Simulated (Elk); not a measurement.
**Energy of PbS along an even scaling of the cell**

System: PbS (2 atoms in the cell).
Method: Kohn-Sham DFT of a periodic cell, PBEsol, APW+lo converged, no spin polarisation (Elk 11.2.3 (patched build)).

The 7 runs differ only in the geometry, by an even scaling of the cell at fixed fractional positions. The structure derives from an entry of the Crystallography Open Database.

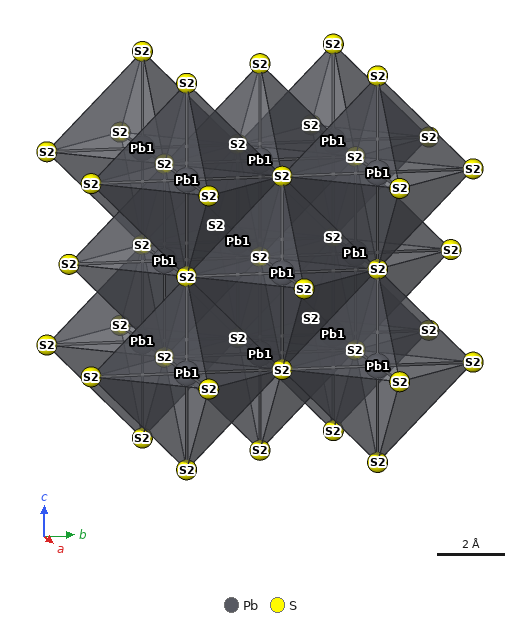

Figure 1. The structure of run 4 (polyhedral view of the cell 4 times as large as that of the calculation, set on its symmetry axes, seen slightly off an axis; polyhedra are completed across the faces of the cell; atoms are numbered from 1 in the order of the input). An atom can appear more than once, as a periodic image.

## Input of run 4
```
tasks
  0

xctype
  22

rgkmax
  10.0

gmaxvr
  20.0

lmaxapw
  10

lmaxo
  8

nrmtscf
  1.5

nxlo
  2

lorbcnd
  .true.

nempty
  8

epspot
  1e-06

epsengy
  1e-05

maxscl
  120

stype
  3

swidth
  0.001837466

tforce
  .true.

sppath
  './'

avec
  0.00000000000 5.60445525411 5.60445525411
  5.60445525411 0.00000000000 5.60445525411
  5.60445525411 5.60445525411 0.00000000000

atoms
  2
  'Pb.in'
  1
  0.0000000000 0.0000000000 0.0000000000   0.000 0.000 0.000
  'S.in'
  1
  0.5000000000 0.5000000000 0.5000000000   0.000 0.000 0.000

ngridk
  8 8 8
```

Command:
```bash
OMP_NUM_THREADS=2 elk
```

Run 6 differs from it as follows:
```diff
-  0.00000000000 5.60445525411 5.60445525411
-  5.60445525411 0.00000000000 5.60445525411
-  5.60445525411 5.60445525411 0.00000000000
+  0.00000000000 5.67820654403 5.67820654403
+  5.67820654403 0.00000000000 5.67820654403
+  5.67820654403 5.67820654403 0.00000000000
```

## Results, with one run withheld

```tsv
run	volume per atom (Å³)	free energy per atom, from the lowest run given (meV)	gap on the mesh (eV)
1	24.521	11.00	0.00
2	25.042	3.28	0.09
3	25.564	0.00	0.17
4	26.086	0.75	0.25
5	26.607	5.16	0.32
6	27.129	?	?
7	27.651	23.53	0.45
```

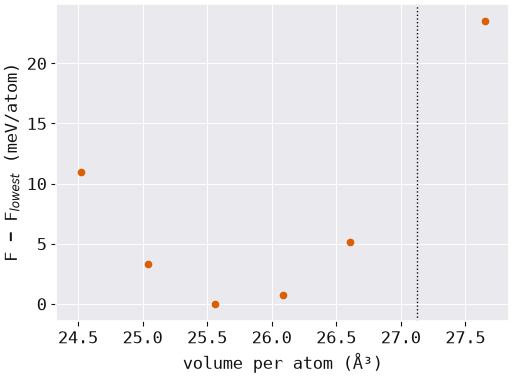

Figure 2. Free energy per atom of the runs given; the dotted line marks run 6.

Fit the runs given and predict run 6.

A cubic polynomial in V^(−2/3) (the Birch–Murnaghan form), fitted to the 6 runs given, misses them by at most 0.01 meV per atom. With x = V^(−2/3) − 0.11430 Å⁻², it reads F = −0.0018471 − 756.39 x + 8.1117e+05 x² − 22527 x³ (meV per atom). At run 6 it gives 12.85 meV per atom, and the run itself gives 12.87. The fit has its minimum at 25.720 Å³ per atom, where V d²F/dV² gives 59.2 GPa: the bulk modulus at this level, since symmetry fixes the shape and the positions. The gap on the mesh goes, without turning, from 0.00 eV in run 1 to 0.45 eV in run 7; run 6 has 0.39 eV. These are gaps of this functional on this mesh, which can miss the band edges; they aren't the measured gap.

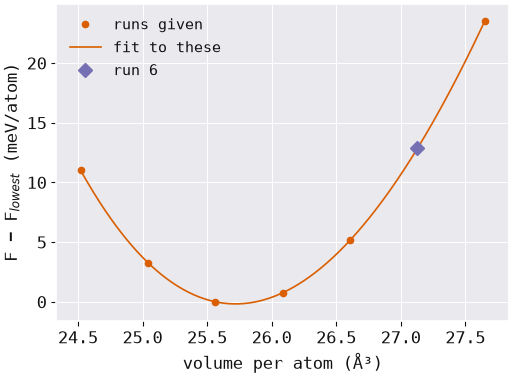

Figure 3. The fit and the withheld run.

## End of the output (run 6)
```
[...]
 core                        :    78.00000000
 valence                     :    20.00000000
 interstitial                :    3.414903313
 muffin-tins (core leakage)
  species : 1 (Pb)
   atom 1                    :    80.15960801     (  0.1173013970E-02)
  species : 2 (S)
   atom 1                    :    14.42548868     (  0.6867874309E-04)
 total in muffin-tins        :    94.58509669
 total calculated charge     :    97.99870965
 total charge                :    98.00000000
 error                       :   0.1290351380E-02

┌──────────────────────────────┐
│ Self-consistent loop stopped │
└──────────────────────────────┘

Warning : core states of species 1 leak from the muffin-tin :   0.1173013970E-02

Wrote STATE.OUT

Warning : forces can be off the total's slope at a low rgkmax or by a GGA

Forces :
 species :    1 (Pb)
  atom :    1
   Hellmann-Feynman          :     0.00000000    0.00000000    0.00000000
   IBS                       :    -0.00000000   -0.00000000   -0.00000000
   total force               :    -0.00000000    0.00000000   -0.00000000
   total magnitude           :     0.00000000
 species :    2 (S)
  atom :    1
   Hellmann-Feynman          :     0.00000000   -0.00000000    0.00000000
   IBS                       :    -0.00000000    0.00000000   -0.00000000
   total force               :     0.00000000   -0.00000000    0.00000000
   total magnitude           :     0.00000000
```

The program warns: core states of species 1 leak from the muffin-tin; forces can be off the total's slope: 2 to 8 per cent in diamond at rgkmax 7 and under, 4e-4 Ha/bohr in iron by PBE: check them with a larger rgkmax. Spin–orbit coupling is left out, which matters for Pb.

Time and hardware: 7 timed runs behind this (PBEsol equation of state; inputs of 2 atoms) took 40 to 59 s of wall time each (median 48 s), on 2 threads of AMD EPYC 7R43 (Zen 3). The hosts were shared, so the times are rough.
